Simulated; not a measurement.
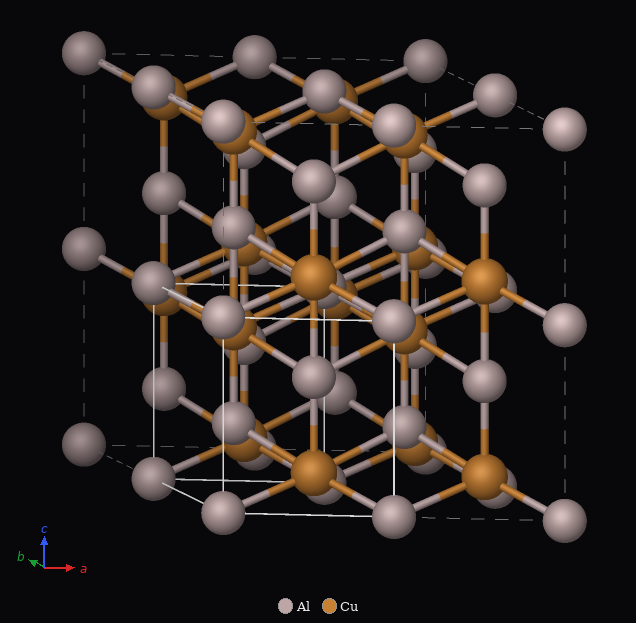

Shown here is a ball-and-stick view of the crystal, taken slightly off an axis. Shown are 2×2×2 repeats of the simulation cell, one of them outlined in solid lines.

This input was run:
```yaml
crystal:
  lattice:
    - [4.1580079688, 0.0, 0.0]
    - [-2.0790039844, 3.6009405301, 0.0]
    - [0.0, 0.0, 4.8558951879]
  atoms:
    - { symbol: Al, position: [0.0, 0.0, 0.0] }
    - { symbol: Al, position: [0.3333333333, 0.6666666667, 0.3501725384] }
    - { symbol: Al, position: [0.6666666667, 0.3333333333, 0.6498274616] }
    - { symbol: Cu, position: [0.3333333333, 0.6666666667, 0.8401683188] }
    - { symbol: Cu, position: [0.6666666667, 0.3333333333, 0.1598316812] }
basis:
  ecutwfc: 500
kpoints:
  mp_grid: { grid: [18, 18, 10] }
hamiltonian:
  xc: r2scan
scf:
  occupations: { method: gaussian, width: 0.15 }
output:
  forces: true
  stress: true
  eigenvalues: true
```
Run as:
```sh
dft run input.yaml --threads 1 --pin off --max-ram 2560MiB --backend cpu --events-out ev --progress --plain --runs-dir out
```

All computed values are from DFT r2SCAN, scalar-relativistic, plane waves, PAW. Settings: E_cut = 500 eV, k-mesh 18×18×10, Gaussian smearing of 0.15 eV, no spin polarisation.

Metal or not?

No gap: in this calculation bands cross the Fermi level.

Would the cell expand or shrink if it could?

The computed pressure is 0.4 GPa (compressed: it would expand). The stress isn't hydrostatic: its largest component is 7.1 GPa in size.

The structure was taken from a structure listed in the Materials Project. The cell was then strained or its atoms displaced on purpose. It was the input of a calculation with the program.

Run time: the r2SCAN single point behind this (5 atoms in its input) took 2.5 min of wall time on one thread of Intel Xeon at 2.5 GHz (Skylake/Cascade Lake), with a peak memory of 1 GiB. The host was shared, and the program was a development build.
